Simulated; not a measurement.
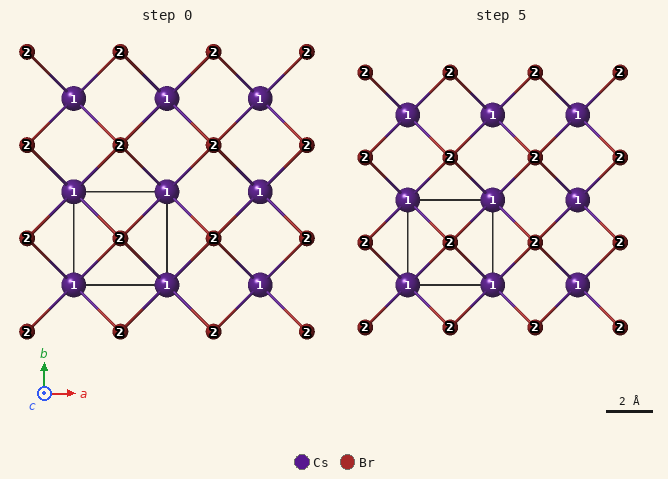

The structure of solid CsBr (set up in Pm-3m) before (left) and after (right) a relaxation, at one scale.

A ball-and-stick model of the cell of the calculation, repeated 2 × 2 × 1 with one cell outlined, seen along the c axis.

Case: relaxed at 12 GPa.

Theory: DFT LDA, scalar-relativistic, plane waves, PAW. Settings: plane-wave cutoff 420 eV; k-point mesh 6 × 6 × 6; occupations fixed; target pressure 12 GPa; no spin polarisation; cell and atoms relaxed; force threshold 0.001 eV/Å; at most 60 steps.

Q: Summarise the run.

A: After 4 accepted moves (5 points after the start) the energy has risen by 243 meV per atom. With the target pressure of 12 GPa, the enthalpy E + pV changes by −400 meV per atom. All forces vanish by symmetry, so only the cell relaxes. Pressure: 0.01 GPa at the start and 11.98 GPa at the end. The SCF was repeated once at an unchanged geometry on a basis and grid sized afresh for the cell, which shifted the energy by 0.7 meV per atom at most. No atom moves by more than 0.005 Å relative to the cell. Cell: a = b = c 4.139 → 3.773 Å (−8.8 %). Volume −24.2 %. Some distances before and after: Cs1–Br2 3.584 → 3.268 Å. The space group stays Pm-3m (No. 221). Cost: 7.6 s on 1 thread of AMD EPYC 7R43 64-Core Processor (Zen 3), on a shared host, peak memory 0.36 GiB.
